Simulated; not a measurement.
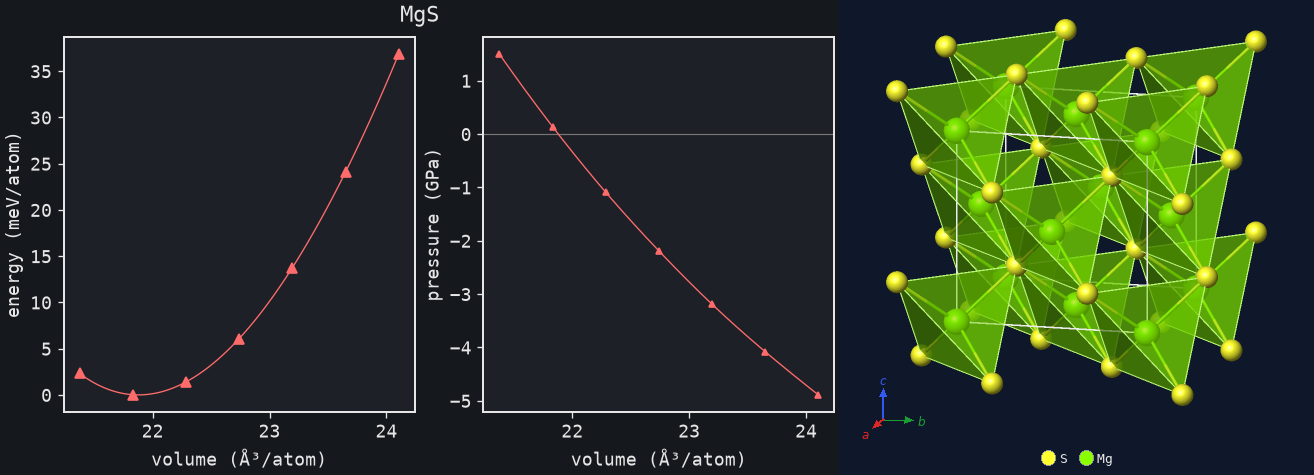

How it was computed, with an electronic-structure code: plane-wave DFT, no spin polarisation; energies at scaled volumes of the given cell, shape and fractions fixed, counted from the fit's minimum, third-order Birch-Murnaghan fit. Level: LDA.

- k mesh: 8×8×8
- occupations: Fermi–Dirac
- smearing width: 0.05 eV
- potentials: built-in PAW
- wave cutoff: 420 eV
- density cutoff: 1680 eV

Cell as given: a = 4.007 Å, b = 4.007 Å, c = 4.007 Å, α = 60.00°, β = 60.00°, γ = 60.00°; 2 atoms.

Energy and pressure against volume for MgS, space group F-43m (No. 216). The conventional cell is drawn beside the plot.

A third-order Birch–Murnaghan fit gives V0 = 21.88 Å³/atom, B0 = 61.5 GPa and B′ = 4.1. The energy is 2.32 meV/atom at volume 21.38 Å³/atom and 36.85 meV/atom at 24.10 Å³/atom; the lowest computed point is at volume 21.83 Å³/atom (0.02 meV/atom), in a single well. The pressure falls from 1.50 GPa at volume 21.38 Å³/atom to −4.89 GPa at 24.10 Å³/atom, and changes sign near 21.88 Å³/atom.

The LDA equation of state behind this (2 atoms in its input) needed 5.3 s (wall time) on 2 threads of Intel Xeon Platinum 8488C (Sapphire Rapids). The host was shared with other jobs. The program was a development build.
